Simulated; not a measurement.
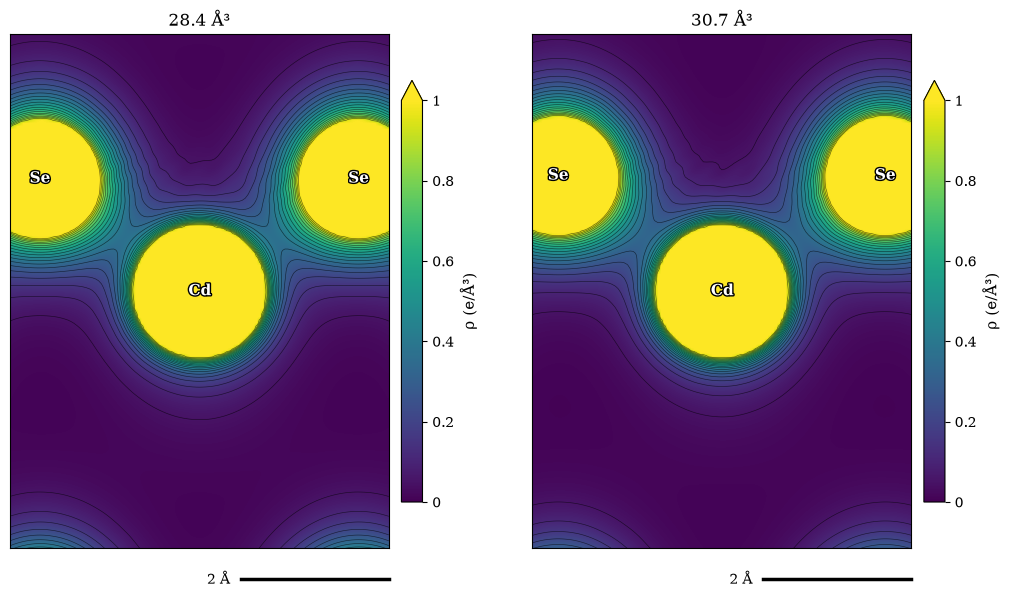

CdSe. The valence charge density (pseudo) of cells scaled evenly to different volumes (given per atom above each panel), on the (101̄) plane of each (indices in the axes of the cell below), at one length scale and on one colour scale.

A structure from a database of computed crystals, not necessarily the ambient phase.

Computed with Kohn-Sham DFT of a periodic cell, r2SCAN, built-in PAW.

Core electrons are frozen (PAW), and the valence fields are smoothed inside the atomic spheres.

The largest cell:

```
CELL_PARAMETERS angstrom
0.00000 3.13049 3.13049
3.13049 0.00000 3.13049
3.13049 3.13049 0.00000
ATOMIC_POSITIONS crystal
Cd 0.00000 0.00000 0.00000
Se 0.25000 0.25000 0.25000
```

| volume (Å³/atom) | Cd–Se contact in the plane (Å) | ρ at its midpoint (e/Å³) | pressure (GPa) | gap on the mesh (eV) | 
| --- | --- | --- | --- | --- |
| 28.36 | 2.641 | 0.378 | 0.9 | 1.08 | 
| 30.10 | 2.694 | ? | ? | ? | 
| 30.68 | 2.711 | 0.338 | −2.8 | 0.90 | 

> Estimate the missing row, and compare with the calculation.

Over the known rows ln ρ falls by 1.60 per Å of Cd–Se distance (the line through the two), which gives 0.347 e/Å³ at 2.694 Å; the calculation gives 0.346 e/Å³. For the pressure, a straight line in volume between the neighbouring rows gives −1.9 GPa; the calculation gives −2.0. For the gap on the mesh, a straight line in volume between the neighbouring rows gives 0.94 eV; the calculation gives 0.94.

Cost: 3 timed runs behind this (r2SCAN single point; inputs of 2 atoms) took 5.3 to 6.3 s of wall time each, on 2 threads of Arm Neoverse V1. Launch command: `dft run input.yaml --threads 2 --pin off --max-ram 5120MiB --backend cpu --events-out ev --progress --plain --runs-dir out`. The hosts were shared with other jobs. The program was a development build.
